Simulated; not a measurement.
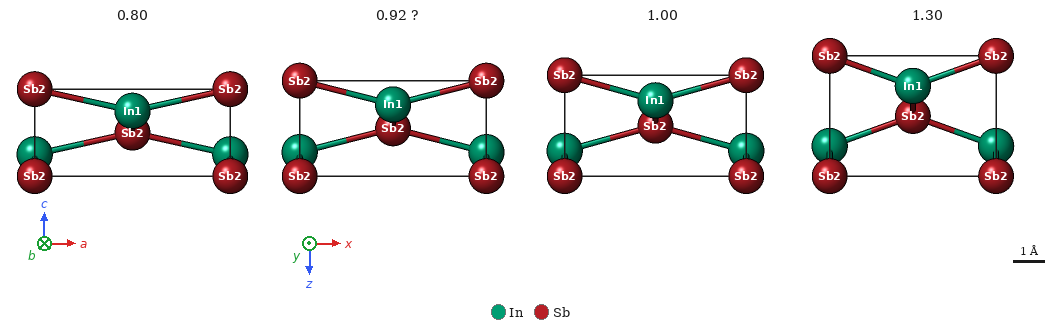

A scan of solid InSb (I-4m2): the ratio of the cell's length along z to its lengths across, counted as 1 for the reference, is changed at fixed volume (a c/a path), with the atoms kept at their fractional coordinates. x, y and z are the Cartesian axes of the input. The picture is a ball-and-stick view of the conventional cell (2 times the calculation's cell), seen along the b axis. Lengths and directions refer to the drawn axes.

Method: DFT LDA, scalar-relativistic, plane waves, PAW. Settings: plane-wave cutoff 420 eV; k-point mesh 22 × 22 × 22; occupations gaussian; smearing width 0.15 eV; no spin polarisation. Energies (free energies at the smearing named) are counted from the cell as listed in its source, which wasn't relaxed.

```csv
axial ratio over its reference value,ΔE (meV/atom)
0.80,137.6
0.85,64.1
0.92,?
0.96,0.3
1.00,0.0
1.05,8.5
1.10,23.8
1.20,60.9
1.30,92.9
```

Q: Fill in the missing row.

A: A straight line between the two neighbours gives 23.5 meV/atom. A cubic through the four nearest rows (0.80, 0.85, 0.96, 1.00) gives, with Lagrange weights, (−0.1400)(137.6) + (0.4655)(64.1) + (0.9545)(0.3) + (−0.2800)(0.0) = 10.9 meV/atom. The calculation gives 11.0 meV/atom, so the cubic is 0.1 meV/atom too low and the straight line 12.5 meV/atom too high, as the curve bends upwards here.

The whole profile:

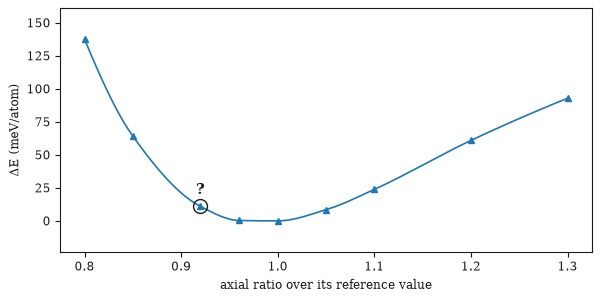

Timing: 9 of the runs behind this (LDA single point; inputs of 2 atoms) needed 50 to 58 s of wall time each (median 54 s), on one thread of AMD EPYC 7R43 (Zen 3). Launch command: `dft run input.yaml --threads 1 --pin off --max-ram 2560MiB --backend cpu --events-out ev --progress --plain --runs-dir out`. The hosts were shared, so the times are rough. The program was a development build.
